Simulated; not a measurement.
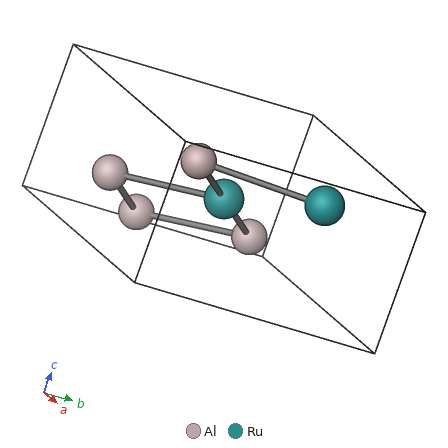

System: a slab cut from Al₂Ru (slab content Al₁₆Ru₈), space group Fddd (No. 70). The picture shows the bulk cell.

Starting cell:
```yaml
crystal:
  lattice:
    - [0.00000, 4.02632, 4.41770]
    - [2.36907, 0.00000, 4.41770]
    - [2.36907, 4.02632, 0.00000]
  atoms:
    - { symbol: Al, position: [0.07901, 0.42099, 0.07901] }
    - { symbol: Al, position: [0.42099, 0.07901, 0.42099] }
    - { symbol: Al, position: [0.17099, 0.82901, 0.17099] }
    - { symbol: Al, position: [0.82901, 0.17099, 0.82901] }
    - { symbol: Ru, position: [0.75000, 0.75000, 0.75000] }
    - { symbol: Ru, position: [0.50000, 0.50000, 0.50000] }
```

Method: spacing and rumpling of the atomic planes of a slab cut from the relaxed bulk cell along the Miller plane (conventional indices), bottom to top, after all atoms relax, plane waves with PAW datasets, Γ-centred k mesh. Level: PBE, no spin polarisation.

| setting | value |
| --- | --- |
| space group in which the indices count | 70 |
| Miller index h | 0 |
| Miller index k | 1 |
| Miller index l | 1 |
| top plane | Ru |
| bottom plane | Al |
| planes | 12 |
| surface cell | (1, 1) |
| slab thickness as cut | 10.89 Å |
| vacuum | 15 Å |
| surface area | 28.32 Å² |
| surface a | 4.738 Å |
| surface b | 5.977 Å |
| surface angle | 90 ° |
| slab atoms | 24 |
| wave cutoff | 420 eV |
| k mesh | 7×6×1 |
| occupations | Gaussian |
| smearing width | 0.05 eV |
| boundary | dipole corrected |

Predict the spacing change of each pair of planes. The cases: 1–2; 2–3; 3–4; 4–5; 5–6; 6–7; 7–8; 8–9; 9–10; 10–11; 11–12.

The least value, −0.322 Å, is that of 11–12, and the largest, 0.175 Å, that of 10–11. In rising order: 11–12 (−0.322), 1–2 (−0.050), 5–6 (−0.039), 7–8 (−0.028), 3–4 (−0.011), 9–10 (−0.011), 8–9 (0.001), 4–5 (0.038), 6–7 (0.041), 2–3 (0.064), 10–11 (0.175), in Å. The spacing to next, in Å, is 0.890 for 1–2, 1.081 for 2–3, 1.006 for 3–4, 0.979 for 4–5, 0.979 for 5–6, 1.059 for 6–7, 0.912 for 7–8, 1.018 for 8–9, 1.007 for 9–10, 1.115 for 10–11 and 0.696 for 11–12. The content of the two planes is Al2 and Al2 for 1–2, Al2 and Ru2 for 2–3, Ru2 and Al2 for 3–4, Al2 and Al2 for 4–5, Al2 and Ru2 for 5–6, Ru2 and Al2 for 6–7, Al2 and Al2 for 7–8, Al2 and Ru2 for 8–9, Ru2 and Al2 for 9–10, Al2 and Al2 for 10–11 and Al2 and Ru2 for 11–12.

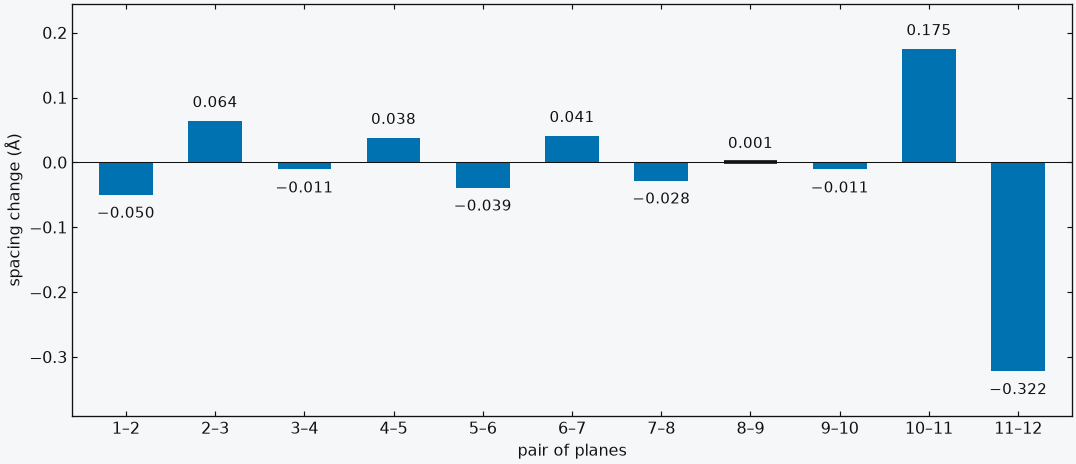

Note: a crossing between the sampled k points may be missed; xc potential rough in thin density.

Wall-clock times, where recorded: PBE cell relaxation (6 atoms), 22 s on 4 threads of Arm Neoverse V2; PBE single point (24 atoms), 3.3 min on 2 threads of Intel Xeon at 2.5 GHz (Skylake/Cascade Lake); PBE relaxation (24 atoms), 13 min on 2 threads of Intel Xeon at 2.5 GHz (Skylake/Cascade Lake). Launch command of the longest: `dft run input.yaml --threads 2 --pin off --max-ram 5120MiB --backend cpu --events-out ev --progress --plain --runs-dir out`. This isn't a like-for-like benchmark. The hosts were shared, so the times are rough. The program was a development build.
